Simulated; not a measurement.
System: NaLuO₂, space group R-3m (No. 166), 4 atoms in the primitive cell. The cell is scaled at fixed shape and fractional positions. At 12.80 Å³/atom, a = 3.294 Å, c = 16.352 Å (hexagonal axes). Computed with an electronic-structure code: PBE, built-in PAW, no spin polarisation, no spin-orbit coupling, 9×9×9 k mesh, 420 eV cutoff, Fermi-Dirac smearing of 0.05 eV.

At 12.80 Å³/atom the lowest conduction level lies 3.81 eV (Γ) above the valence top at Γ.

Question: How does this level move from 12.04 Å³/atom to 13.57 Å³/atom?

Answer: Γ falls by 0.51 eV. A straight line against ln V has a slope of −4.2 eV at Γ.

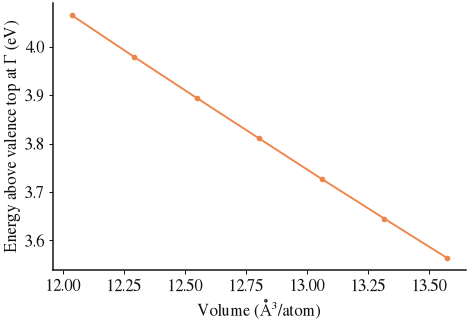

Lowest conduction level at Γ, counted from the valence-band top at Γ.

| volume | Γ (eV) |
| --- | --- |
| 12.04 Å³/atom | 4.07 |
| 12.29 Å³/atom | 3.98 |
| 12.55 Å³/atom | 3.89 |
| 12.80 Å³/atom | 3.81 |
| 13.06 Å³/atom | 3.73 |
| 13.32 Å³/atom | 3.65 |
| 13.57 Å³/atom | 3.56 |

Spin-orbit coupling is left out, which matters for Lu. LDA, GGA and most meta-GGA functionals understate gaps. Semilocal functionals put the filled 4f levels of Lu too high. The cell comes from a database of computed structures, and whether it is the stable form of this composition wasn't checked. A mesh with an odd division misses points of the zone boundary, where a smaller gap can lie.

Timing: 7 timed runs behind this (PBE single point; inputs of 4 atoms) took 3.6 to 5.8 s of wall time each (median 4 s), on 2 threads of Arm Neoverse V1. Launch command: `dft run input.yaml --threads 2 --pin off --max-ram 5120MiB --backend cpu --events-out ev --progress --plain --runs-dir out`. The hosts were shared, so the times are rough. The program was a development build.
